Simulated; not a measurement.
Consider HfNbC₂.

Space group R-3m; the calculation finds a residual pressure of about −12 GPa at this fixed cell. The cell comes from a database of computed structures, not from a measurement.

The calculation's input:

```
crystal:
  lattice:
    - [1.6119432556, 0.9306558725, 5.276892851]
    - [-1.6119432556, 0.9306558725, 5.276892851]
    - [0.0, -1.8613117451, 5.276892851]
  atoms:
    - { symbol: Hf, position: [0.0, 0.0, 0.0] }
    - { symbol: Nb, position: [0.5, 0.5, 0.5] }
    - { symbol: C, position: [0.2484053, 0.2484053, 0.2484053] }
    - { symbol: C, position: [0.7515947, 0.7515947, 0.7515947] }
basis:
  ecutwfc: 420
  fft_grid_basis: typed
kpoints:
  mp_grid: { grid: [12, 12, 12] }
hamiltonian:
  xc: lda
scf:
  occupations: { method: gaussian, width: 0.05 }
output:
  forces: true
  stress: true
  eigenvalues: true
  bader: true
  write_density: true
  volumetric_format: npy
  elf: true
```

Command:

```sh
dft run input.yaml --threads 1 --pin off --max-ram 2560MiB --backend cpu --events-out ev --progress --plain --runs-dir out
```

The picture shows the conventional cell (a = 3.22 Å, b = 3.22 Å, c = 15.83 Å, α = 90.00°, β = 90.00°, γ = 120.00°).

Level of theory: DFT LDA, scalar-relativistic, plane waves, PAW.

**Predict the deformation density (crystal less neutral atoms): where will charge gather?**

C–Nb (2.27 Å): Δρ is +0.04 e/Å³ at the midpoint (close to a masked core, so read it with care). C–Hf (2.30 Å): Δρ is +0.04 e/Å³ at the midpoint (close to a masked core, so read it with care). Hf–Hf (3.22 Å): Δρ is −0.016 e/Å³ at the midpoint. Nb–Nb (3.22 Å): Δρ is +0.013 e/Å³ at the midpoint. Over the whole cell, outside the masked cores, the largest gain, 0.11 e/Å³, lies 0.7 Å from a carbon nucleus, and the largest loss lies at the edge of the masked core of Nb. The rearranged charge, half the integral of |Δρ|, is about 0.28 e an atom. Bader charges: Hf +1.85, Nb +1.70 and C −1.78 e.

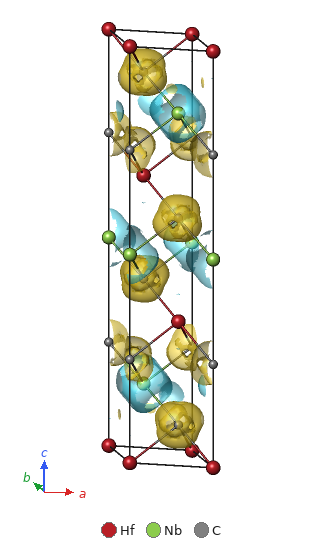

Computed deformation density: yellow surfaces at +0.08 and cyan ones at −0.08 e/Å³, in the conventional cell seen slightly off an axis (the regions close to the nuclei are left out).

Cores are masked to 1.0 Å (Hf), 1.0 Å (Nb) and 0.6 Å (C).

Core electrons are frozen (PAW), so the fields are smoothed inside the atomic spheres.

Run time: 32 s on 1 thread of Intel(R) Xeon(R) Platinum 8488C (Sapphire Rapids), on a shared host, peak memory 0.55 GiB.
